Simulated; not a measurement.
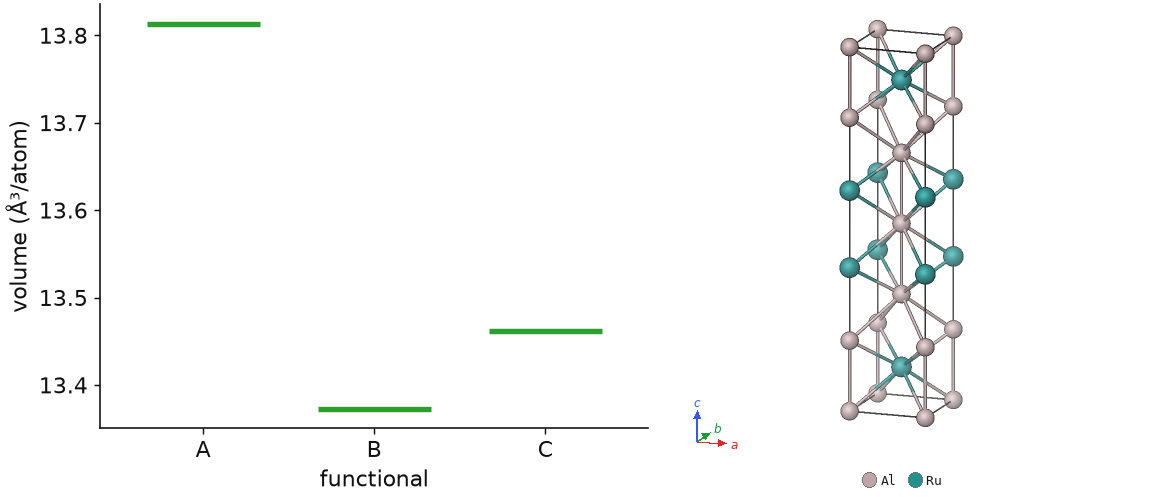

The plot gives the computed volume by functional for Al₃Ru₂, space group I4/mmm (No. 139). The labels are replaced by letters. In alphabetical order the cases are: PBE; PBE+D3(BJ); PBEsol. The conventional cell is drawn beside the plot.

Cell as given: a = 7.467 Å, b = 7.467 Å, c = 7.467 Å, α = 156.21°, β = 156.21°, γ = 33.89°; 5 atoms.

Computed with an electronic-structure code: volume and cell lengths of one structure relaxed by several density functionals; plane waves with PAW datasets, Γ-centred k mesh. All runs: no spin polarisation.

| setting | value |
| --- | --- |
| occupations | Gaussian |
| smearing width | 0.1 eV |

The space group named is that of the starting cell.

> Which letter stands for which functional?

A: PBE (13.8 Å³/atom); B: PBE+D3(BJ) (13.4 Å³/atom); C: PBEsol (13.5 Å³/atom).

Timing: 3 of the runs behind this (inputs of 5 atoms) took 54 s to 6.9 min of wall time each, on 1 to 2 threads of AMD EPYC 7R43 (Zen 3) or Intel Xeon at 2.5 GHz (Skylake/Cascade Lake). The hosts were shared, and the program was a development build.
